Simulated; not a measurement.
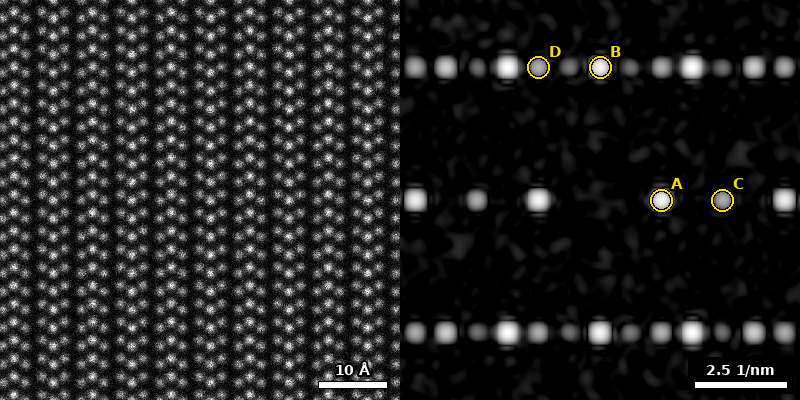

Z-contrast image of a crystal. The image is simulated as a sum over atoms of Z^1.7, blurred by a 1.10 Å probe (no channelling). The probe carries 15 % of its weight in a tail 2.5 times as wide. Shot noise was added.

The right panel is the modulus of the image's Fourier transform on a logarithmic scale.

> Which lattice spacings do the marked spots stand for, and what angle do A and B enclose?

A: 5.9 Å, B: 2.7 Å, C: 2.9 Å, D: 2.5 Å; A and B enclose about 90°.

The crystal is MoSe$_{2}$ (P6_3/mmc, No. 194) along [100]; the spots are (002), (0 -1 0), (004) and (0 -1 -2). Structure used: the end point of a relaxation (final pressure about 20 GPa) with the program, DFT, PAW plane waves, r2scan.

The run behind this (6 atoms in its input) took 1.8 min of wall time on 2 threads of Arm Neoverse V1. The host was shared, and the program was a development build.
